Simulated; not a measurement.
# Calculations on InPt$_{3}$

### Vibrations

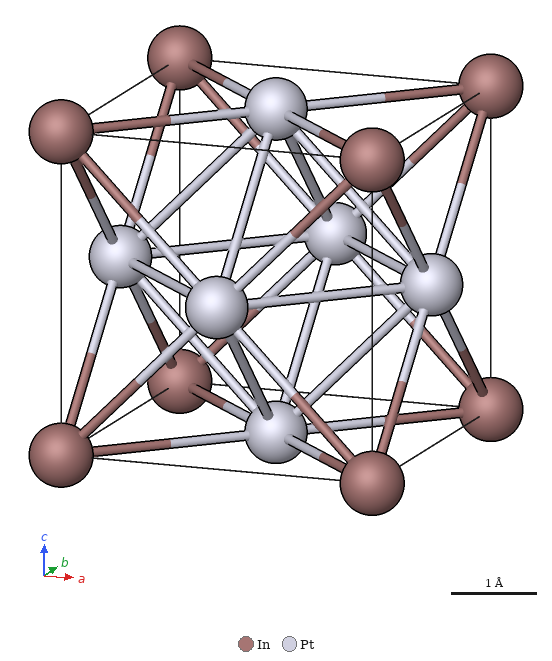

Phonons of crystalline InPt₃ relaxed at 5 GPa, space group Pm-3m (No. 221), at the zone centre. The picture is a ball-and-stick view of the cell of the calculation, seen slightly off an axis.

All numbers below come from an electronic-structure code, DFT LDA, scalar-relativistic, plane waves, PAW. Settings: plane-wave cutoff 420 eV; k-point mesh 10 × 10 × 10; occupations fermi dirac; smearing width 0.15 eV; target pressure 5 GPa; no spin polarisation.

The frequencies depend somewhat on the k-mesh and the smearing.

### List the optical modes.

The calculation's cell holds 4 atoms, so there are 9 optical modes, in 3 levels. The optical modes span T₂u + 2T₁u. No level is unstable.

```tsv
level	symmetry	frequency (cm⁻¹)	activity
1	T₂u	111	silent
2	T₁u	126	infrared-active
3	T₁u	201	infrared-active
```

In this calculation the crystal has no gap, so free carriers would screen its infrared response.

The modes drawn as arrows (one member of each degenerate set):

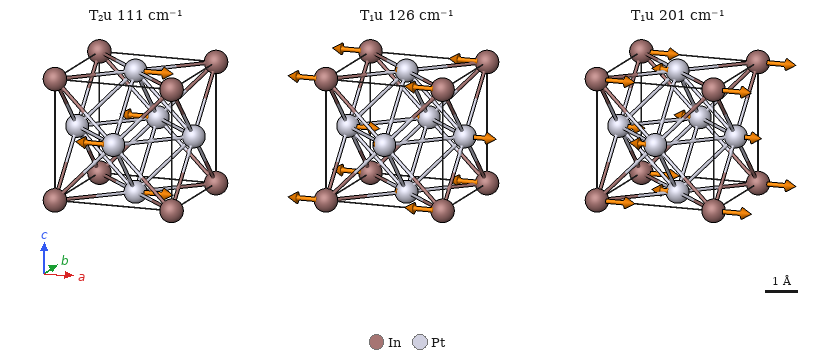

### Vibrations

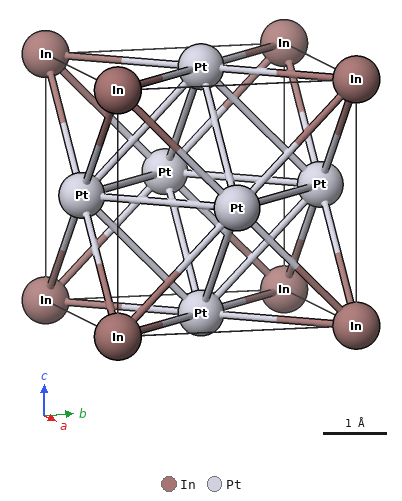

Phonons of a crystal of InPt3 at 1.02 times its rest volume, space group Pm-3m (No. 221), at the zone centre. A ball-and-stick model of the cell of the calculation, seen slightly off an axis.

Computed with an electronic-structure code, DFT LDA, scalar-relativistic, plane waves, PAW. Set-up: plane-wave cutoff 420 eV; k-point mesh 10 × 10 × 10; occupations fermi dirac; smearing width 0.15 eV; no spin polarisation.

The frequencies depend somewhat on the k-mesh and the smearing.

Give the spectrum at this point.

Answer. The calculation's cell holds 4 atoms, so there are 9 optical modes, in 3 levels. The optical modes span T₂u + 2T₁u. No level is unstable.

```csv
level,symmetry,frequency (cm⁻¹),activity
1,T₂u,98,silent
2,T₁u,111,infrared-active
3,T₁u,181,infrared-active
```

In this calculation the crystal has no gap, so free carriers would screen its infrared response.

The displacement patterns (one member of each degenerate set):

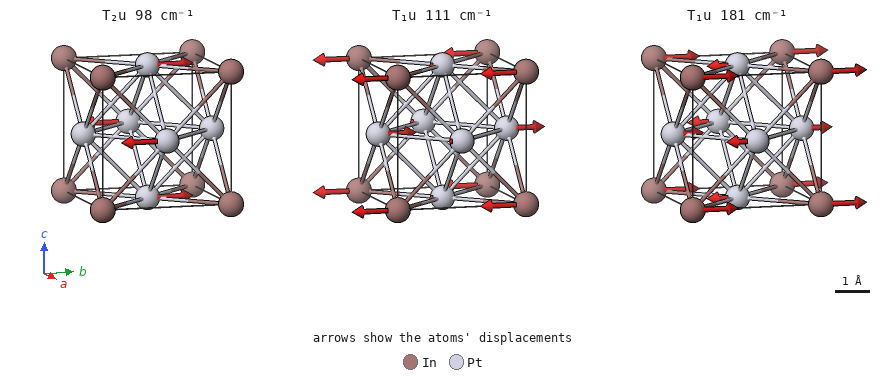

### One mode

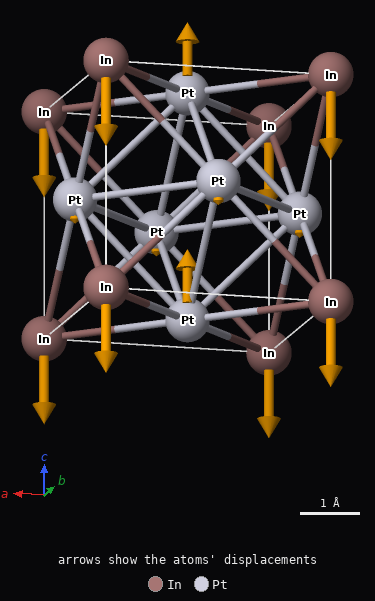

One vibrational mode of crystalline InPt3 at the zone centre. The orange arrows give the relative displacements of the atoms. Style: ball-and-stick. Shown: the cell of the calculation, from a free direction.

These are results of DFT LDA, scalar-relativistic, plane waves, PAW, not measurements. Settings: plane-wave cutoff 420 eV; k-point mesh 10 × 10 × 10; occupations fermi dirac; smearing width 0.15 eV; no spin polarisation.

The frequencies depend somewhat on the k-mesh and the smearing.

> Describe the mode and give its frequency.

This is the T₁u mode (triply degenerate; one member of the set is drawn) at 119 cm⁻¹, optical level 2 of 3, counted from below, infrared-active by symmetry. All motion is along c; the kinetic energy is shared as Pt 52 %, In 48 %. In this calculation the crystal has no gap, so free carriers would screen its infrared response.

### Softest mode

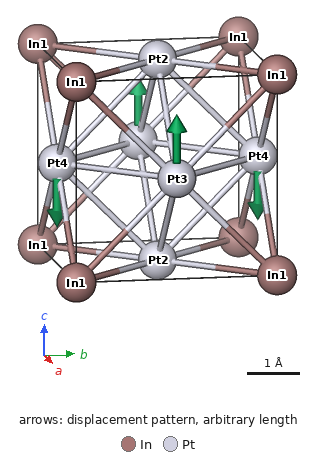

The lowest optical mode of a crystal of InPt3 at 0.98 times its rest volume, space group Pm-3m (No. 221), at the zone centre. The green arrows are the displacements of the atoms (eigenvector over the root of the mass), of arbitrary overall length and sign. The picture is a ball-and-stick view of the cell of the calculation, seen slightly off an axis.

Method: DFT LDA, scalar-relativistic, plane waves, PAW.

Input
```yaml
crystal:
  lattice:
    - [3.9397522745, 0.0, 0.0]
    - [0.0, 3.9397522745, 0.0]
    - [0.0, 0.0, 3.9397522745]
  atoms:
    - { symbol: In, position: [0.0, 0.0, 0.0] }
    - { symbol: Pt, position: [0.5, 0.5, 0.0] }
    - { symbol: Pt, position: [0.0, 0.5, 0.5] }
    - { symbol: Pt, position: [0.5, 0.0, 0.5] }
basis:
  ecutwfc: 420
kpoints:
  mp_grid: { grid: [10, 10, 10] }
hamiltonian:
  xc: lda
scf:
  occupations: { method: fermi_dirac, width: 0.15 }
output:
  eigenvalues: true
phonons:
  method: dfpt
  eigenvectors: true
```

Launched with:
```bash
dft run input.yaml --threads 1 --pin off --max-ram 3072MiB --backend cpu --events-out ev --progress --plain --runs-dir out
```

The frequencies depend somewhat on the k-mesh and the smearing.

Q: Is the structure stable against all modes at this point?

A: Yes: this softest mode has a real frequency, and so have all others here. That speaks for this wave vector alone: the rest of the zone isn't judged here. This is the T₂u mode (triply degenerate; one member of the set is drawn) at 112 cm⁻¹, the lowest optical level, silent by symmetry (neither infrared- nor Raman-active). The In atoms stay at rest; atoms of one kind move against one another, with no net shift of their sublattice.

Run times: 4 timed runs behind this (LDA phonon) needed 2.1 to 2.6 min of wall time each, on one thread of Intel Xeon Platinum 8375C (Ice Lake). The hosts were shared with other jobs. The program was a development build.
